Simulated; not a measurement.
A series of calculations on ScAg

**1. Relaxation**

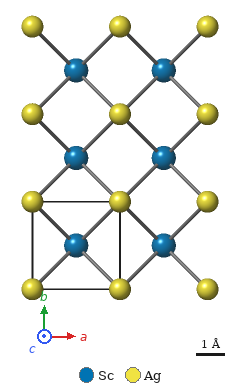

This is the input geometry for a relaxation of a crystal of ScAg (set up in Pm-3m). The picture is a ball-and-stick view of the cell of the calculation, repeated 2 × 3 × 1 with one cell outlined, seen along the c axis.

Case: relaxed at 50 GPa.

Method: DFT PBE, scalar-relativistic, plane waves, PAW.

The input:
```yaml
crystal:
  lattice:
    - [3.132682943, 0.0, 0.0]
    - [0.0, 3.132682943, 0.0]
    - [0.0, 0.0, 3.132682943]
  atoms:
    - { symbol: Sc, position: [0.5, 0.5, 0.5] }
    - { symbol: Ag, position: [0.0, 0.0, 0.0] }
basis:
  ecutwfc: 420
kpoints:
  mp_grid: { grid: [14, 14, 14] }
hamiltonian:
  xc: pbe
scf:
  occupations: { method: gaussian, width: 0.1 }
output:
  forces: true
  stress: true
  eigenvalues: true
relax:
  adjacent_minimum: "off"
  f_tol: 0.008
  max_steps: 50
  cell: { stress_tol: 0.08, p_target: 50.0 }
```

Where does the relaxation end?

Answer. The energy rises by 145 meV per atom in 2 accepted moves (4 points after the start). With the target pressure of 50 GPa, the enthalpy E + pV changes by −13.7 meV per atom. All forces vanish by symmetry, so only the cell relaxes. Pressure: 41.56 GPa at the start and 50.04 GPa at the end. The line search rejected the trial step at point 1 of the run, counted from 0. At 1 point the geometry stayed and the basis and grid were re-selected for the new cell (energy shift of 0.2 meV per atom at most each time). The atoms keep their places relative to the cell (all moves are under 0.005 Å). The drawn cell changes as follows: a = b = c 3.133 → 3.098 Å (−1.1 %); the volume changes by −3.3 %. Among the contacts that change: Sc1–Sc1 3.133 → 3.098 Å, Sc1–Ag2 2.713 → 2.683 Å. The space group stays Pm-3m (No. 221).

The end point in the same view:

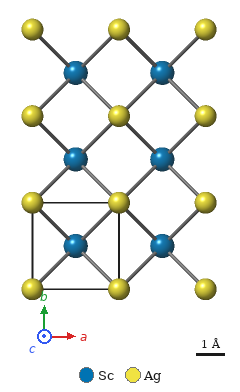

**2. Relaxation**

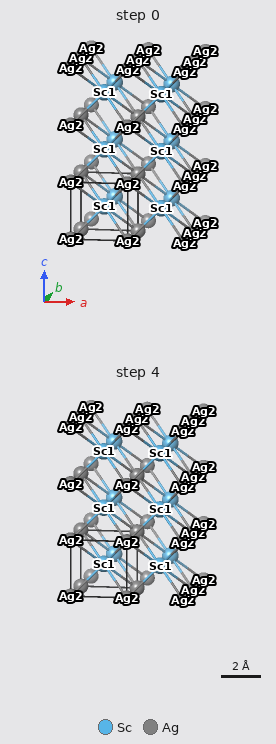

The structure of solid ScAg (set up in Pm-3m) before (top) and after (bottom) a relaxation, at one scale.

A ball-and-stick model of the cell of the calculation, repeated 2 × 2 × 3 with one cell outlined, seen slightly off an axis.

Case: relaxed at 90 GPa.

Level of theory: DFT PBE, scalar-relativistic, plane waves, PAW.

Input file:
```yaml
crystal:
  lattice:
    - [3.0162429521, 0.0, 0.0]
    - [0.0, 3.0162429521, 0.0]
    - [0.0, 0.0, 3.0162429521]
  atoms:
    - { symbol: Sc, position: [0.5, 0.5, 0.5] }
    - { symbol: Ag, position: [0.0, 0.0, 0.0] }
basis:
  ecutwfc: 420
kpoints:
  mp_grid: { grid: [14, 14, 14] }
hamiltonian:
  xc: pbe
scf:
  occupations: { method: gaussian, width: 0.1 }
output:
  forces: true
  stress: true
  eigenvalues: true
relax:
  adjacent_minimum: "off"
  f_tol: 0.008
  max_steps: 50
  cell: { stress_tol: 0.08, p_target: 90.0 }
```

**Summarise the run.**

Over 2 accepted moves (4 points after the start) the energy rises by 284 meV per atom. With the target pressure of 90 GPa, the enthalpy E + pV changes by −27.2 meV per atom. All forces vanish by symmetry, so only the cell relaxes. Pressure: 74.65 GPa at the start and 90.01 GPa at the end. The line search rejected the trial step at point 1 of the run, counted from 0. At 1 point the geometry stayed and the basis and grid were re-selected for the new cell (energy shift of 0.3 meV per atom at most each time). No atom moves by more than 0.005 Å relative to the cell. The volume changes by −4.0 %, with a = b = c 3.016 → 2.975 Å (−1.4 %). Some distances before and after: Sc1–Sc1 3.016 → 2.975 Å, Sc1–Ag2 2.612 → 2.577 Å. The space group stays Pm-3m (No. 221). The run took of the order of 22 core-seconds on a shared host.

**3. A change**

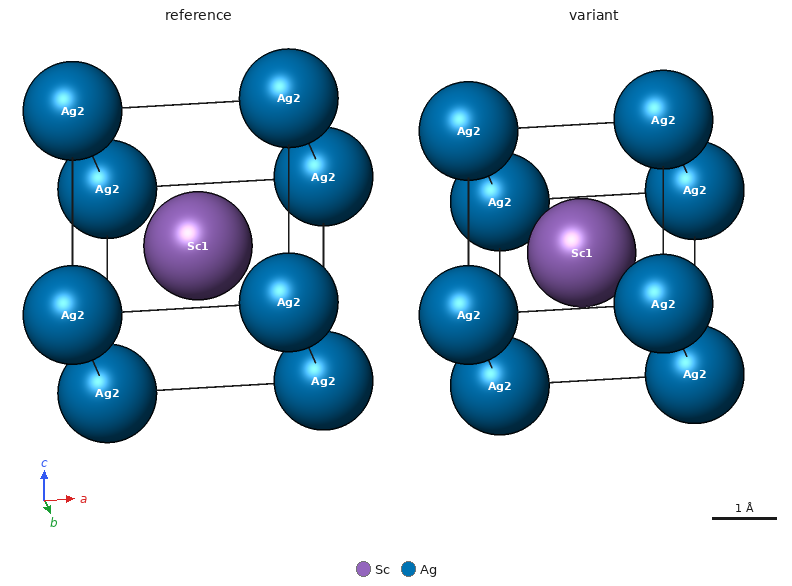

Left: crystalline ScAg (set up in Pm-3m). Right: the same structure after one change, at the same scale. The picture is a spheres-only view of the cell of the calculation, seen from a free direction.

Method: DFT PBE, scalar-relativistic, plane waves, PAW. Set-up: plane-wave cutoff 420 eV; occupations gaussian; smearing width 0.1 eV; no spin polarisation. The k-mesh is chosen for each cell (12×12×12, 14×14×14).

The crystal is put under a hydrostatic pressure of 50 GPa. Cell and atoms are relaxed at that pressure.

Question: What does the change do?

Answer: The volume changes by −26.8 %, with a = b = c 3.437 → 3.098 Å (−9.9 %). No atom moves by more than 0.005 Å relative to the cell. Some distances before and after: Ag–Sc 2.977 → 2.683 Å. The space group stays Pm-3m (No. 221). The energy rises by 648 meV per atom. (The two runs use different k-meshes.) The pressure goes from 0.0 to 50.0 GPa.

**4. Series**

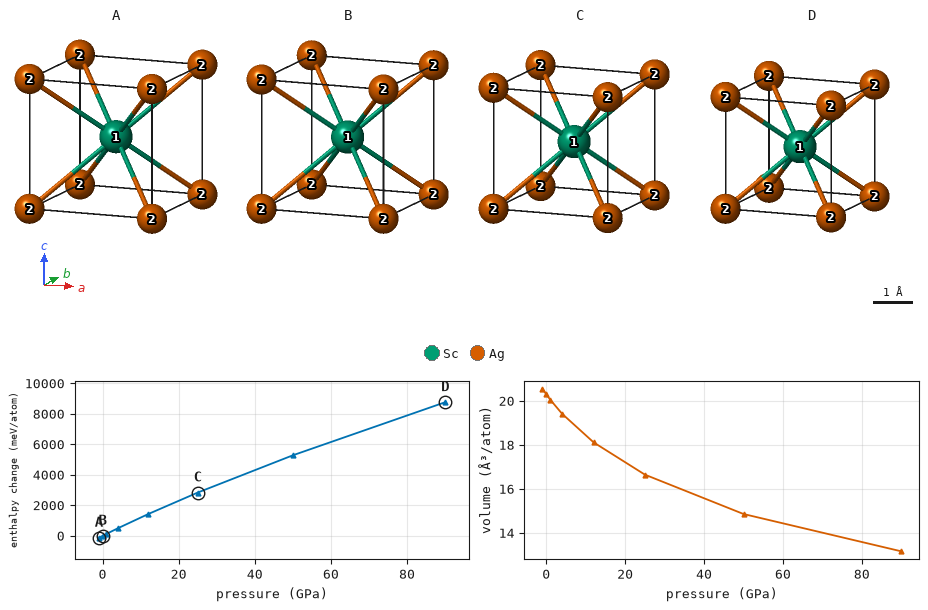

Members of a series of calculations on solid ScAg (set up in Pm-3m), marked on the first curve. A ball-and-stick model of the cell of the calculation, seen slightly off an axis.

All numbers below come from DFT PBE, scalar-relativistic, plane waves, PAW. Set-up: plane-wave cutoff 420 eV; occupations gaussian; smearing width 0.1 eV; no spin polarisation. The k-mesh is chosen for each cell (12×12×12, 14×14×14).

Describe the series.

The structure is relaxed at several pressures. A (pressure −1.0 GPa): enthalpy change −127 meV/atom, volume 20.56 Å³ per atom. B (pressure 0.0 GPa): enthalpy change 0.0 meV/atom, volume 20.30 Å³ per atom. C (pressure 25.0 GPa): enthalpy change 2840 meV/atom, volume 16.65 Å³ per atom. D (pressure 90.0 GPa): enthalpy change 8768 meV/atom, volume 13.17 Å³ per atom. The rest compares A with D. The drawn cell changes as follows: a = b = c 3.452 → 2.975 Å (−13.8 %); the volume changes by −36.0 %. Near-neighbour distances before and after: Ag–Sc 2.989 → 2.577 Å.
